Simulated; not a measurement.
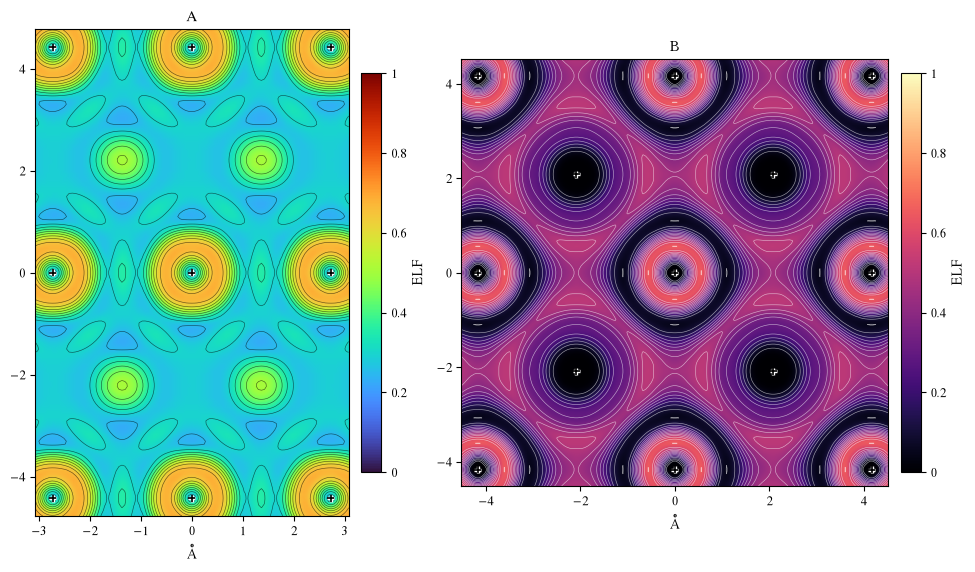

The ELF of 2 systems, each on a plane through atoms (crosses mark nuclei in the plane).

These are results of DFT r2SCAN, scalar-relativistic, plane waves, PAW, not measurements.

System 1: Ir, the (010) plane of the conventional cell. Space group P6₃/mmc; a cell that goes back to a database of computed crystals (as listed there, or changed since), not necessarily the ambient phase; computed without spin polarisation.

```
Ir
1.0
     2.72921    0.00000    0.00000
    -1.36461    2.36357    0.00000
     0.00000    0.00000    4.42202
Ir
2
Direct
  0.66667 0.33333 0.75000
  0.33333 0.66667 0.25000
```

System 2: Ti₃Sn, the (001) plane of the conventional cell. Space group Pm-3m; a cell that goes back to a database of computed crystals (as listed there, or changed since), not necessarily the ambient phase; computed without spin polarisation.

Match each panel to its system.

Answer. Panel A is system 1, Ir: the plane holds Ir. Ir–Ir (2.73 Å): the ELF is about 0.35 at the midpoint (no localised pair shows between them). Panel B is system 2, Ti₃Sn: the plane holds Ti and Sn. Ti–Sn (2.95 Å): the ELF is about 0.40 at the midpoint.

Wall times: r2SCAN cell relaxation (2 atoms), 55 s on one thread of Arm Neoverse V2; r2SCAN single point (4 atoms), 62 s on one thread of Arm Neoverse V1. Each time covers all that its run computed. The hosts were shared with other jobs. The program was a development build.
